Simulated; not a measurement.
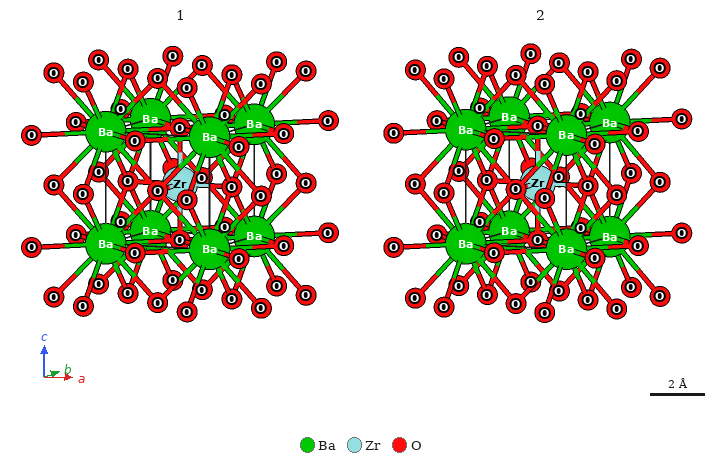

Two geometries of crystalline BaZrO₃ (set up in Pm-3m): one is the relaxed structure, the other was perturbed away from it. A ball-and-stick model of the cell of the calculation, seen slightly off an axis.

The calculation used an electronic-structure code, DFT PBE, scalar-relativistic, plane waves, PAW. (plane-wave cutoff 420 eV; k-point mesh 6 × 6 × 6; occupations gaussian; smearing width 0.02 eV; no spin polarisation)

Q: Which is the distorted one, and what does the distortion cost?

A: Structure 2 is the perturbed one. Biaxial strain in the a–b plane, −3.0 %, is applied. The c axis and the atoms are relaxed. Energy change: +30.9 meV per atom. The pressure goes from 0.0 to 7.7 GPa. The principal stresses (compression positive) are 0.0 GPa along c and 11.6 GPa across it. Cell: a = b 4.227 → 4.100 Å (−3.0 %), c 4.227 → 4.304 Å (+1.8 %). Volume −4.2 %. The atoms keep their places relative to the cell (all moves are under 0.005 Å). Some distances before and after: Ba–O 2.989 → 2.899 to 2.972 Å, O–Zr 2.113 → 2.050 to 2.152 Å. The space group (tolerance 0.01 Å) goes from Pm-3m (No. 221) to P4/mmm (No. 123).

Wall-clock times with 5 atoms in the input, where recorded: PBE single point, 2.8 s; PBE cell relaxation, 16 s. They ran on one thread of Arm Neoverse V1. The times give a sense of scale, and aren't a controlled comparison. The hosts were shared, so the times are rough. The program was a development build.
